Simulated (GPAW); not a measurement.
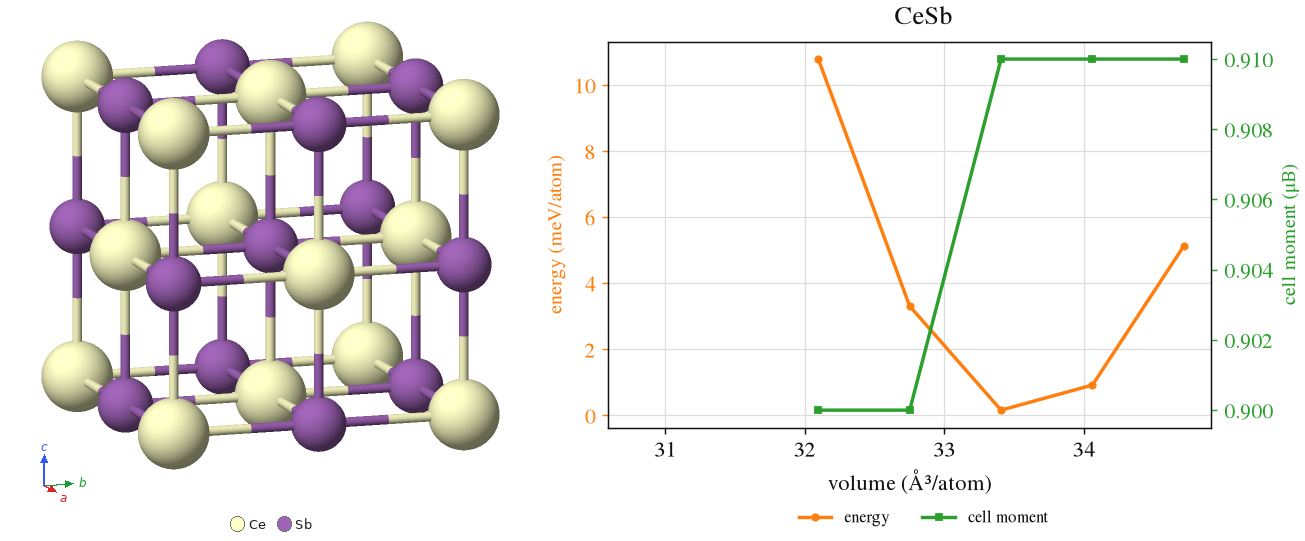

The figure shows the energy and cell moment against volume for CeSb, space group Fm-3m (No. 225). The conventional cell is drawn beside the plot.

Cell as given: a = 4.525 Å, b = 4.525 Å, c = 4.525 Å, α = 60.00°, β = 60.00°, γ = 60.00°; 2 atoms.

Calculation (GPAW 26.7.0): PAW DFT in plane waves, on a grid or in atomic orbitals, collinear spins; energies at scaled volumes of the given cell, shape and fractions fixed, counted from the fit's minimum, third-order Birch-Murnaghan fit. Level: BEEF-vdW, collinear spin.

| setting | value |
| --- | --- |
| k mesh | 5×5×5 |
| occupations | Fermi–Dirac |
| smearing width | 0.05 eV |
| potentials | GPAW PAW data sets (gpaw data 1.2.1) |
| wave cutoff | 800 eV |
| program settings | basis pw |

The points at volume 30.79 Å³/atom and 31.44 Å³/atom are left out of the plot. What values does the calculation give there?

| volume (Å³/atom) | energy (meV/atom) | cell moment (μB) |
| --- | --- | --- |
| 30.79 | 40.74 | 0.90 |
| 31.44 | 23.08 | 0.90 |

Caveats: compensation charges of f shells cut short; may lie on a higher state.

The BEEF-vdW equation of state behind this (2 atoms in its input) took 5.9 min on one thread of Intel Xeon Platinum 8488C (Sapphire Rapids). The host was shared, so the time is rough.
